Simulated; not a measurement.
System: TaAs, space group I4_1md (No. 109).

Structure:
```xyz
4
Lattice="-1.7218 1.7218 5.8679 1.7218 -1.7218 5.8679 1.7218 1.7218 -5.8679" Properties=species:S:1:pos:R:3 pbc="T T T"
Ta    0.0000    0.0000    5.8676
Ta    1.7218    0.0000    2.9336
As    0.0000    0.0000    0.9698
As    0.0000    1.7218    3.9037
```

Method: plane-wave DFT, no spin polarisation; energies at scaled volumes of the given cell, shape and fractions fixed, counted from the fit's minimum, third-order Birch-Murnaghan fit. Level: PBE.

k mesh 11×11×11; occupations Fermi–Dirac; smearing width 0.05 eV; potentials built-in PAW; wave cutoff 420 eV; density cutoff 1680 eV.

Describe the result: the energy and pressure against volume. The volume takes the values 16.35, 16.70, 17.05, 17.40, 17.74, 18.09, 18.44 Å³/atom.

A third-order Birch–Murnaghan fit gives V0 = 17.60 Å³/atom, B0 = 177 GPa and B′ = 4.4. The energy is 55.94 meV/atom at volume 16.35 Å³/atom and 20.27 meV/atom at 18.44 Å³/atom; the lowest computed point is at volume 17.74 Å³/atom (0.62 meV/atom), and no other minimum shows. The pressure falls from 15.33 GPa at volume 16.35 Å³/atom to −7.43 GPa at 18.44 Å³/atom, and changes sign near 17.61 Å³/atom.

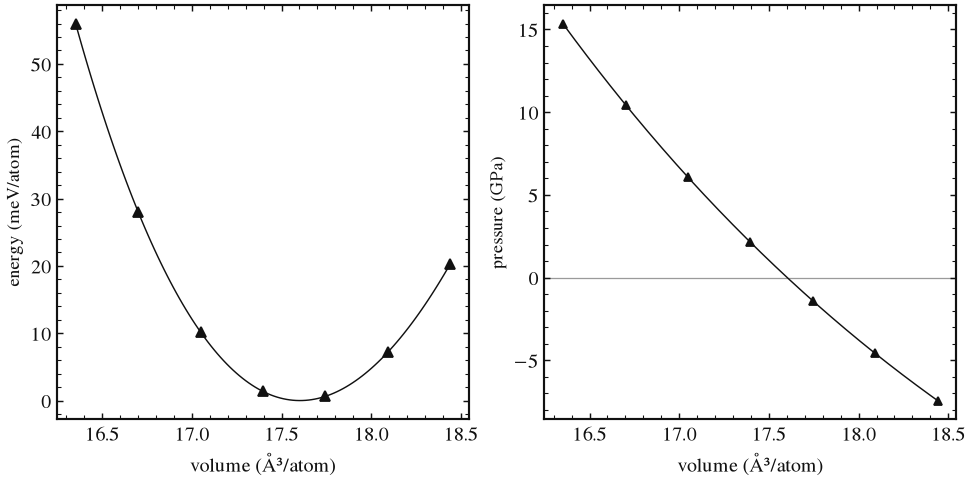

Keep in mind: the atomic fractions, and in a volume scan the shape, are frozen while scaling, which makes layered, chain and framework solids too stiff.

Cost: a run of the PBE equation of state behind this (4 atoms in its input) needed 3.4 min of wall time on one thread of Intel Xeon at 2.3 GHz. The host was shared, and the program was a development build.
